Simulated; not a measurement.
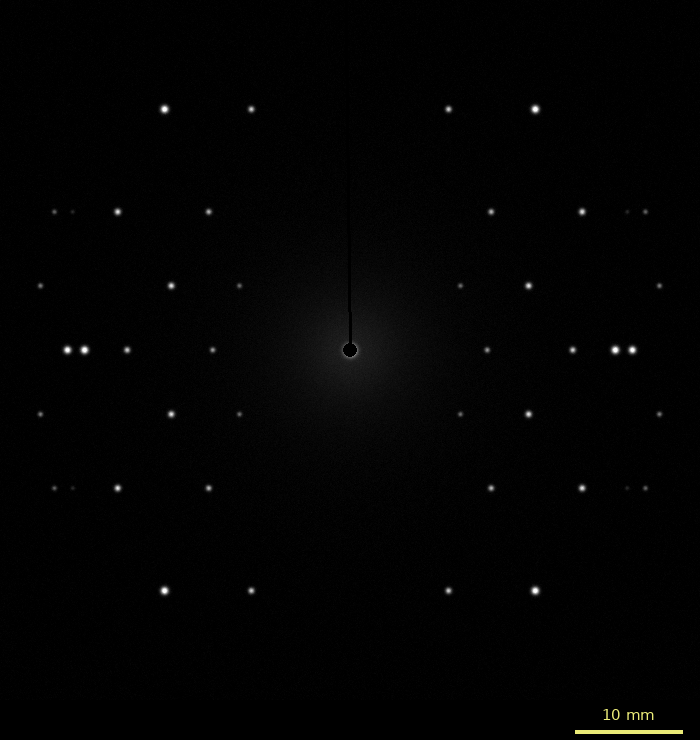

Simulated X-ray rotation photograph: Co Kα radiation (λ = 1.7902 Å), cylindrical film of radius 28.65 mm unrolled, rotation axis vertical and normal to the beam, kinematic intensities without Lorentz or polarisation factors, the film spanning ±63° about the beam; spots down to d = 1.82 Å.

**What lattice repeat along the rotation axis do the layer lines give?**

The first layer line lies 6.1 mm from the equator, so tan ν = 0.211, sin ν = 0.207 and the period is λ/sin ν = 8.66 Å. Further lines follow at 13.0, 22.7 mm.

The crystal is ThCo₅, space group P6/mmm (No. 191), a = 5.00 Å, c = 4.00 Å (hexagonal axes). Structure: the input geometry of an electronic-structure calculation (not necessarily at equilibrium).

**About which axis was it rotated?**

About [210] (or an equivalent direction), whose length in the conventional cell is 8.659 Å.

The run behind this (6 atoms in its input) took 23 s of wall time on 2 threads of Arm Neoverse V1, with a peak memory of 0.56 GiB. The host was shared with other jobs. The program was a development build.
